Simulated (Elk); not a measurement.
Run report: CdTe, single-point calculation

System: CdTe (4 atoms in the cell).
Method: DFT, PBE, all-electron APW+lo, Dirac cores, scalar-relativistic bands (Elk 11.2.3 (patched build)).

The structure derives from a Materials Project entry. The run did not end well. It belongs to a series of runs on one base structure; here: equal xy, yz and zx shear strains of +3 %.

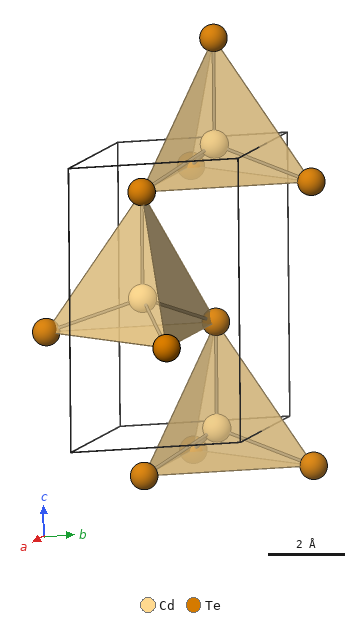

**Figure 1.** The structure (polyhedral view of the cell of the calculation, seen slightly off an axis; polyhedra are completed across the faces of the cell).

**The input (elk.in)**
```
tasks
  0
  110
  115
  21

xctype
  20

rgkmax
  8.0

gmaxvr
  16.0

lmaxapw
  10

lmaxo
  7

lmaxi
  3

nrmtscf
  2.0

nempty
  8

epspot
  1e-06

epsengy
  1e-05

maxscl
  120

hmaxvr
  6.0

lradstp
  4

swidth
  0.001

tforce
  .true.

sppath
  './'

avec
  8.75560598362 0.13133408975 0.13133408975
  -4.26406433370 7.51691016246 0.04807161322
  0.21549772052 0.21549772052 14.36651470124

atoms
  2
  'Cd.in'
  2
  0.333333333333 0.666666666667 0.000364560000   0.000 0.000 0.000
  0.666666666667 0.333333333333 0.500364560000   0.000 0.000 0.000
  'Te.in'
  2
  0.333333333333 0.666666666667 0.374635440000   0.000 0.000 0.000
  0.666666666667 0.333333333333 0.874635440000   0.000 0.000 0.000

ngridk
  7 7 4

plot1d
  9 40
  0.0000000000 0.0000000000 0.0000000000
  -0.0000000000 -0.5000000000 -0.0000000000
  0.0000000000 -0.0000000000 0.5000000000
  0.0000000000 0.0000000000 0.0000000000
  -0.5000000000 0.0000000000 -0.0000000000
  -0.5000000000 0.5000000000 -0.5000000000
  0.0000000000 0.0000000000 0.0000000000
  -0.5000000000 0.0000000000 -0.5000000000
  -0.5000000000 0.5000000000 -0.0000000000
```

**Species file Cd.in**
```
 'Cd'                                       : spsymb
 'cadmium'                                  : spname
  -48.0000                                  : spzn
   204912.7176                              : spmass
  0.288675E-06    2.4700    41.8471    600    : rminsp, rmt, rmaxsp, nrmt
  15                                        : nstsp
   1   0   1   2.00000  T                   : nsp, lsp, ksp, occsp, spcore
   2   0   1   2.00000  T
   2   1   1   2.00000  T
   2   1   2   4.00000  T
   3   0   1   2.00000  T
   3   1   1   2.00000  T
   3   1   2   4.00000  T
   3   2   2   4.00000  T
   3   2   3   6.00000  T
   4   0   1   2.00000  T
   4   1   1   2.00000  F
   4   1   2   4.00000  F
   4   2   2   4.00000  F
   4   2   3   6.00000  F
   5   0   1   2.00000  F
   1                                        : apword
    0.1500   0  F                           : apwe0, apwdm, apwve
   0                                        : nlx
   5                                        : nlorb
   0   2                                    : lorbl, lorbord
    0.1500   0  F                           : lorbe0, lorbdm, lorbve
    0.1500   1  F
   1   2                                    : lorbl, lorbord
    0.1500   0  F                           : lorbe0, lorbdm, lorbve
    0.1500   1  F
   2   2                                    : lorbl, lorbord
    0.1500   0  F                           : lorbe0, lorbdm, lorbve
    0.1500   1  F
   1   2                                    : lorbl, lorbord
    0.1500   0  F                           : lorbe0, lorbdm, lorbve
   -2.3934   0  T
   2   2                                    : lorbl, lorbord
    0.1500   0  F                           : lorbe0, lorbdm, lorbve
   -0.4270   0  T
```

**Species file Te.in**
```
 'Te'                                       : spsymb
 'tellurium'                                : spname
  -52.0000                                  : spzn
   232600.5708                              : spmass
  0.277350E-06    2.4700    40.9670    600    : rminsp, rmt, rmaxsp, nrmt
  17                                        : nstsp
   1   0   1   2.00000  T                   : nsp, lsp, ksp, occsp, spcore
   2   0   1   2.00000  T
   2   1   1   2.00000  T
   2   1   2   4.00000  T
   3   0   1   2.00000  T
   3   1   1   2.00000  T
   3   1   2   4.00000  T
   3   2   2   4.00000  T
   3   2   3   6.00000  T
   4   0   1   2.00000  T
   4   1   1   2.00000  T
   4   1   2   4.00000  T
   4   2   2   4.00000  F
   4   2   3   6.00000  F
   5   0   1   2.00000  F
   5   1   1   2.00000  F
   5   1   2   2.00000  F
   1                                        : apword
    0.1500   0  F                           : apwe0, apwdm, apwve
   0                                        : nlx
   5                                        : nlorb
   0   2                                    : lorbl, lorbord
    0.1500   0  F                           : lorbe0, lorbdm, lorbve
    0.1500   1  F
   1   2                                    : lorbl, lorbord
    0.1500   0  F                           : lorbe0, lorbdm, lorbve
    0.1500   1  F
   2   2                                    : lorbl, lorbord
    0.1500   0  F                           : lorbe0, lorbdm, lorbve
    0.1500   1  F
   2   2                                    : lorbl, lorbord
    0.1500   0  F                           : lorbe0, lorbdm, lorbve
   -1.5022   0  T
   0   2                                    : lorbl, lorbord
    0.1500   0  F                           : lorbe0, lorbdm, lorbve
   -0.5594   0  T
```

Hardware: 1 thread of Intel Xeon (Granite Rapids), 64 GiB of memory available, shared host.

Run as:
```bash
OMP_NUM_THREADS=1 elk
```

**INFO.OUT (set-up, first and last loops)**
```
┌─────────────────────────┐
│ Elk code version 11.2.3 │
└─────────────────────────┘

All units are atomic (Hartree, Bohr, etc.)

┌─────────────────────────────────────────────────┐
│ Ground-state run starting from atomic densities │
└─────────────────────────────────────────────────┘

Lattice vectors :
   8.755605984      0.1313340897      0.1313340897
  -4.264064334       7.516910162      0.4807161322E-01
  0.2154977205      0.2154977205       14.36651470

Reciprocal lattice vectors :
  0.7118112203      0.4038911302     -0.1673553526E-01
 -0.1225126210E-01  0.8290020688     -0.1225126210E-01
 -0.6466157080E-02 -0.6466157080E-02  0.4375432958

Unit cell volume      :    953.1563769
Brillouin zone volume :   0.2602408371

Muffin-tin inner radius fraction :   0.1000000000E-01

Nuclei treated as point charges

Species : 1 (Cd)
 parameters loaded from : Cd.in
 name : cadmium
 nuclear charge    :   -48.00000000
 electronic charge :    48.00000000
 atomic mass :    204912.7176
 muffin-tin radius :    2.470000000
 number of radial points in muffin-tin :   1197
 inner part over the whole radius :   0.9819492571E-02
 number on inner part of muffin-tin    :    865
 approximate nuclear radius :   0.8708852602E-04
 number of mesh points to nuclear radius :    461
 atomic positions (lattice), magnetic fields (Cartesian) :
  1 :   0.00000000  0.00000000  0.00000000    0.00000000  0.00000000  0.00000000
  2 :   0.33333333  0.66666667  0.50000000    0.00000000  0.00000000  0.00000000

Species : 2 (Te)
 parameters loaded from : Te.in
 name : tellurium
 nuclear charge    :   -52.00000000
 electronic charge :    52.00000000
 atomic mass :    232600.5708
 muffin-tin radius :    2.470000000
 number of radial points in muffin-tin :   1197
 inner part over the whole radius :   0.9711005914E-02
 number on inner part of muffin-tin    :    865
 approximate nuclear radius :   0.8944870508E-04
 number of mesh points to nuclear radius :    464
 atomic positions (lattice), magnetic fields (Cartesian) :
  1 :   0.00000000  0.00000000  0.37427088    0.00000000  0.00000000  0.00000000
  2 :   0.33333333  0.66666667  0.87427088    0.00000000  0.00000000  0.00000000

Total number of atoms per unit cell :    4
Total muffin-tin volume :    252.4872548
 ratio of muffin-tin to unit cell volume :   0.2648959404

Spin treatment :
 spin-unpolarised

Number of Bravais lattice symmetries :    2
Number of crystal symmetries         :    1
Crystal has no inversion symmetry
Complex Hermitian eigensolver will be used

k-point grid :      7     7     4
k-point offset :    0.000000000       0.000000000       0.000000000
k-point set is reduced with full crystal symmetry group
Total number of k-points :      196

Muffin-tin radius times maximum |G+k| :    8.000000000
 using average radius
Maximum |G+k| for APW functions       :    3.238866397
Maximum (1/2)|G+k|²                   :    5.245127768
Maximum |G| for potential and density :    16.00000000
Constant for pseudocharge density :   10
 order of it for each species :   17  17
 order of it for pair densities of each species (exact exchange by exxq0 0: 18) :   13  13
Radial integration step length :    4

G-vector grid sizes :     45    45    75
Number of G-vectors :    65941

Maximum angular momentum used for
 APW functions            :   10
 outer part of muffin-tin :    7
 inner part of muffin-tin :    3

Total nuclear charge    :   -200.0000000
Total core charge       :    132.0000000
Total valence charge    :    68.00000000
Total excess charge     :    0.000000000
Total electronic charge :    200.0000000

Effective Wigner radius, rₛ :    1.043955174

Number of empty states         :     32
Total number of valence states :     67
Total number of core states    :    132

Third-order local-orbitals added for an l without core states : T
Total number of local-orbitals :     64

Exchange-correlation functional :     20     0     0
 Perdew-Burke-Ernzerhof, Phys. Rev. Lett. 77, 3865 (1996)
 gradient requirement :    1
 generalised gradient approximation (GGA)

Smearing type :    3
 Fermi-Dirac
Smearing width :   0.1000000000E-02
Effective electronic temperature (K) :    315.7750248

Mixing type :    3
 Broyden mixing, J. Phys. A: Math. Gen. 17, L317 (1984)

Kohn-Sham potential initialised from atomic data

┌──────────────────────────────┐
│ Self-consistent loop started │
└──────────────────────────────┘

┌─────────────────┐
│ Loop number : 1 │
└─────────────────┘

Energies :
 Fermi                       :     0.30263241462641E-01
 sum of occupied eigenvalues :     -15007.697007396
 electron kinetic            :      26108.032763487
 core electron kinetic       :      25404.820547820
 Coulomb                     :     -50233.177491891
 Coulomb potential           :     -40241.275938762
 nuclear-nuclear             :     -2171.5498453544
 electron-nuclear            :     -55920.940106104
 Hartree                     :      7859.3124595677
 Madelung                    :     -30112.539522509
 xc potential                :     -874.45383212022
 exchange                    :     -650.95765685849
 correlation                 :     -10.751893849665
 electron entropic           :    -0.36780245322196E-11
 total energy                :     -24786.854279112

Density of states at Fermi energy :   0.1839324389E-06
 (states/Hartree/unit cell)

Estimated indirect band gap :   0.3767915204E-01
 from k-point 1 to k-point 1
Estimated direct band gap   :   0.3767915204E-01
 at k-point 1

Charges :
 core                        :    132.0000000
 valence                     :    68.00000000
 interstitial                :    8.164025612
 muffin-tins (core leakage)
  species : 1 (Cd)
   atom 1                    :    46.21773450     (  0.5002508473E-03)
   atom 2                    :    46.21543724     (  0.5001378292E-03)
  species : 2 (Te)
   atom 1                    :    49.70089238     (  0.8336669139E-03)
   atom 2                    :    49.70191026     (  0.8337734242E-03)
 total in muffin-tins        :    191.8359744
 total calculated charge     :    199.9972216
 total charge                :    200.0000000
 error                       :   0.2778431031E-02

┌─────────────────┐
│ Loop number : 2 │
└─────────────────┘

Energies :
 Fermi                       :     0.31119285782522E-01
 sum of occupied eigenvalues :     -15007.592726925
 electron kinetic            :      26107.840479951
 core electron kinetic       :      25404.619360335
 Coulomb                     :     -50233.239579230
 Coulomb potential           :     -40241.203968584
 nuclear-nuclear             :     -2171.5498453544
 electron-nuclear            :     -55921.133066031
 Hartree                     :      7859.4433321549
 Madelung                    :     -30112.637594938
 xc potential                :     -874.22923829105
 exchange                    :     -650.96257891193
 correlation                 :     -10.751983491370
 electron entropic           :    -0.39600296718741E-11
 total energy                :     -24787.113661683

Density of states at Fermi energy :   0.1987673627E-06
 (states/Hartree/unit cell)

Estimated indirect band gap :   0.3747386339E-01
 from k-point 1 to k-point 1
Estimated direct band gap   :   0.3747386339E-01
 at k-point 1

Charges :
 core                        :    132.0000000
 valence                     :    68.00000000
 interstitial                :    8.162835048
 muffin-tins (core leakage)
  species : 1 (Cd)
   atom 1                    :    46.22042943     (  0.4998179565E-03)
   atom 2                    :    46.21813567     (  0.4997058421E-03)
  species : 2 (Te)
   atom 1                    :    49.69878890     (  0.8337265035E-03)
   atom 2                    :    49.69981095     (  0.8338330882E-03)
 total in muffin-tins        :    191.8371650
 total calculated charge     :    199.9972225
 total charge                :    200.0000000
 error                       :   0.2777498264E-02

RMS change in Kohn-Sham potential (target) :   0.1030291057     (  0.1000000000E-05)
Absolute change in total energy (target)   :   0.2593825711     (  0.1000000000E-04)

[... loops left out ...]

┌─────────────────┐
│ Loop number : 8 │
└─────────────────┘

Energies :
 Fermi                       :     0.12411555345394
 sum of occupied eigenvalues :     -14990.924190608
 electron kinetic            :      26110.049900357
 core electron kinetic       :      25403.297090179
 Coulomb                     :     -50234.105083325
 Coulomb potential           :     -40237.187175075
 nuclear-nuclear             :     -2171.5498453544
 electron-nuclear            :     -55926.481120689
 Hartree                     :      7863.9258827189
 Madelung                    :     -30115.511495787
 xc potential                :     -863.78691588920
 exchange                    :     -651.12087084523
 correlation                 :     -10.755052924458
 electron entropic           :    -0.25143759372724E-08
 total energy                :     -24785.931106741

Density of states at Fermi energy :   0.1949340523E-03
 (states/Hartree/unit cell)

Estimated indirect band gap :   0.2334479442E-01
 from k-point 1 to k-point 1
Estimated direct band gap   :   0.2334479442E-01
 at k-point 1

Charges :
 core                        :    132.0000000
 valence                     :    68.00000000
 interstitial                :    8.088436895
 muffin-tins (core leakage)
  species : 1 (Cd)
   atom 1                    :    46.34665106     (  0.4831685090E-03)
   atom 2                    :    46.34466987     (  0.4830892127E-03)
  species : 2 (Te)
   atom 1                    :    49.60952347     (  0.8268847972E-03)
   atom 2                    :    49.61071871     (  0.8269947793E-03)
 total in muffin-tins        :    191.9115631
 total calculated charge     :    199.9972904
 total charge                :    200.0000000
 error                       :   0.2709629499E-02

RMS change in Kohn-Sham potential (target) :   0.7755059208E-04 (  0.1000000000E-05)
Absolute change in total energy (target)   :   0.3697395925     (  0.1000000000E-04)

┌─────────────────┐
│ Loop number : 9 │
└─────────────────┘
```

**File LINENGY.OUT**
```
Species : 1 (Cd), atom : 1
 APW functions :
  l = 0, energy derivative = 0 :   0.1500000000
  l = 1, energy derivative = 0 :   0.1500000000
  l = 2, energy derivative = 0 :   0.1500000000
  l = 3, energy derivative = 0 :   0.1500000000
  l = 4, energy derivative = 0 :   0.1500000000
  l = 5, energy derivative = 0 :   0.1500000000
  l = 6, energy derivative = 0 :   0.1500000000
  l = 7, energy derivative = 0 :   0.1500000000
  l = 8, energy derivative = 0 :   0.1500000000
  l = 9, energy derivative = 0 :   0.1500000000
  l = 10, energy derivative = 0 :   0.1500000000
 local-orbital functions :
  l.o. = 1, l = 0, energy derivative = 0 :   0.1500000000
  l.o. = 1, l = 0, energy derivative = 1 :   0.1500000000
  l.o. = 2, l = 1, energy derivative = 0 :   0.1500000000
  l.o. = 2, l = 1, energy derivative = 1 :   0.1500000000
  l.o. = 3, l = 2, energy derivative = 0 :   0.1500000000
  l.o. = 3, l = 2, energy derivative = 1 :   0.1500000000
  l.o. = 4, l = 1, energy derivative = 0 :   0.1500000000
  l.o. = 4, l = 1, energy derivative = 0 :   -2.208888570
  l.o. = 5, l = 2, energy derivative = 0 :   0.1500000000
  l.o. = 5, l = 2, energy derivative = 0 :  -0.1631720705

Species : 1 (Cd), atom : 2
 APW functions :
  l = 0, energy derivative = 0 :   0.1500000000
  l = 1, energy derivative = 0 :   0.1500000000
  l = 2, energy derivative = 0 :   0.1500000000
  l = 3, energy derivative = 0 :   0.1500000000
  l = 4, energy derivative = 0 :   0.1500000000
  l = 5, energy derivative = 0 :   0.1500000000
  l = 6, energy derivative = 0 :   0.1500000000
  l = 7, energy derivative = 0 :   0.1500000000
  l = 8, energy derivative = 0 :   0.1500000000
  l = 9, energy derivative = 0 :   0.1500000000
  l = 10, energy derivative = 0 :   0.1500000000
 local-orbital functions :
  l.o. = 1, l = 0, energy derivative = 0 :   0.1500000000
  l.o. = 1, l = 0, energy derivative = 1 :   0.1500000000
  l.o. = 2, l = 1, energy derivative = 0 :   0.1500000000
  l.o. = 2, l = 1, energy derivative = 1 :   0.1500000000
  l.o. = 3, l = 2, energy derivative = 0 :   0.1500000000
  l.o. = 3, l = 2, energy derivative = 1 :   0.1500000000
  l.o. = 4, l = 1, energy derivative = 0 :   0.1500000000
  l.o. = 4, l = 1, energy derivative = 0 :   -2.208735579
  l.o. = 5, l = 2, energy derivative = 0 :   0.1500000000
  l.o. = 5, l = 2, energy derivative = 0 :  -0.1630024062

Species : 2 (Te), atom : 1
 APW functions :
  l = 0, energy derivative = 0 :   0.1500000000
  l = 1, energy derivative = 0 :   0.1500000000
  l = 2, energy derivative = 0 :   0.1500000000
  l = 3, energy derivative = 0 :   0.1500000000
  l = 4, energy derivative = 0 :   0.1500000000
  l = 5, energy derivative = 0 :   0.1500000000
  l = 6, energy derivative = 0 :   0.1500000000
  l = 7, energy derivative = 0 :   0.1500000000
  l = 8, energy derivative = 0 :   0.1500000000
  l = 9, energy derivative = 0 :   0.1500000000
  l = 10, energy derivative = 0 :   0.1500000000
 local-orbital functions :
  l.o. = 1, l = 0, energy derivative = 0 :   0.1500000000
  l.o. = 1, l = 0, energy derivative = 1 :   0.1500000000
  l.o. = 2, l = 1, energy derivative = 0 :   0.1500000000
  l.o. = 2, l = 1, energy derivative = 1 :   0.1500000000
  l.o. = 3, l = 2, energy derivative = 0 :   0.1500000000
  l.o. = 3, l = 2, energy derivative = 1 :   0.1500000000
  l.o. = 4, l = 2, energy derivative = 0 :   0.1500000000
  l.o. = 4, l = 2, energy derivative = 0 :   -1.209181614
  l.o. = 5, l = 0, energy derivative = 0 :   0.1500000000
  l.o. = 5, l = 0, energy derivative = 0 :  -0.1854649095E-01

Species : 2 (Te), atom : 2
 APW functions :
  l = 0, energy derivative = 0 :   0.1500000000
  l = 1, energy derivative = 0 :   0.1500000000
  l = 2, energy derivative = 0 :   0.1500000000
  l = 3, energy derivative = 0 :   0.1500000000
  l = 4, energy derivative = 0 :   0.1500000000
  l = 5, energy derivative = 0 :   0.1500000000
  l = 6, energy derivative = 0 :   0.1500000000
  l = 7, energy derivative = 0 :   0.1500000000
  l = 8, energy derivative = 0 :   0.1500000000
  l = 9, energy derivative = 0 :   0.1500000000
  l = 10, energy derivative = 0 :   0.1500000000
 local-orbital functions :
  l.o. = 1, l = 0, energy derivative = 0 :   0.1500000000
  l.o. = 1, l = 0, energy derivative = 1 :   0.1500000000
  l.o. = 2, l = 1, energy derivative = 0 :   0.1500000000
  l.o. = 2, l = 1, energy derivative = 1 :   0.1500000000
  l.o. = 3, l = 2, energy derivative = 0 :   0.1500000000
  l.o. = 3, l = 2, energy derivative = 1 :   0.1500000000
  l.o. = 4, l = 2, energy derivative = 0 :   0.1500000000
  l.o. = 4, l = 2, energy derivative = 0 :   -1.209305836
  l.o. = 5, l = 0, energy derivative = 0 :   0.1500000000
  l.o. = 5, l = 0, energy derivative = 0 :  -0.1872492745E-01
```

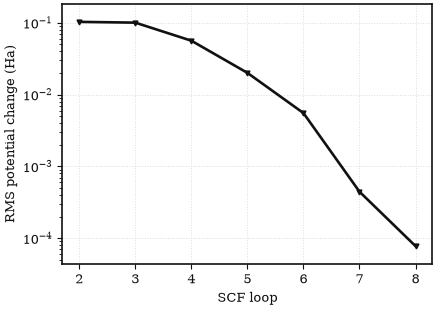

**Figure 2.** Convergence of the self-consistent field: RMS potential change against the SCF loop. The run ended after 8 loops.

**What the run reported**

- outcome: stopped at the time limit
- space group (tolerance 0.01 Å): P1 (1)
- wall time: 5.6 min
- peak memory: 0.33 GiB

The run was cut off by its time limit, so the output is incomplete.
